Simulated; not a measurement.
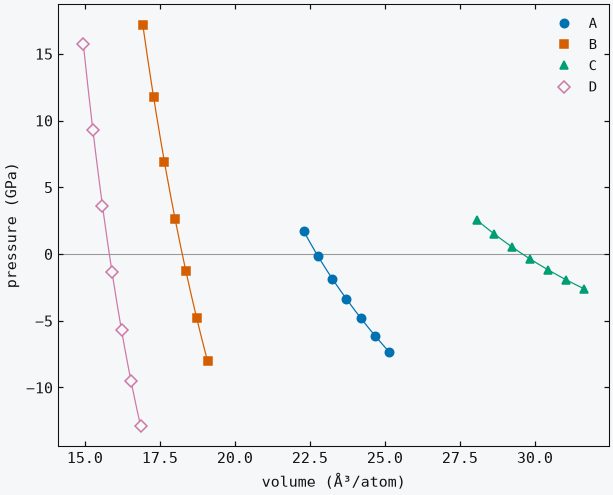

Plotted: pressure against volume, with one curve for each element, for Lu, Pt, Ta and Zr (all in space group Im-3m (No. 229)). The labels are replaced by letters.

Calculation: plane-wave DFT, no spin polarisation; energies at scaled volumes of the given cell, shape and fractions fixed, counted from the fit's minimum, third-order Birch-Murnaghan fit. Level: PBE.

```tsv
setting	value
occupations	Fermi–Dirac
smearing width	0.05 eV
potentials	built-in PAW
wave cutoff	420 eV
density cutoff	1680 eV
```

Q: Which letter stands for which compound?

A: A: Zr; B: Ta; C: Lu; D: Pt.

Note: spin-orbit coupling left out, heavy elements (Pt).

Cost: 4 timed runs behind this (PBE equation of state) needed 4 to 15 s of wall time each, on 1 to 2 threads of Arm Neoverse V2 or Intel Xeon at 2.3 GHz. The hosts were shared, so the times are rough. The program was a development build.
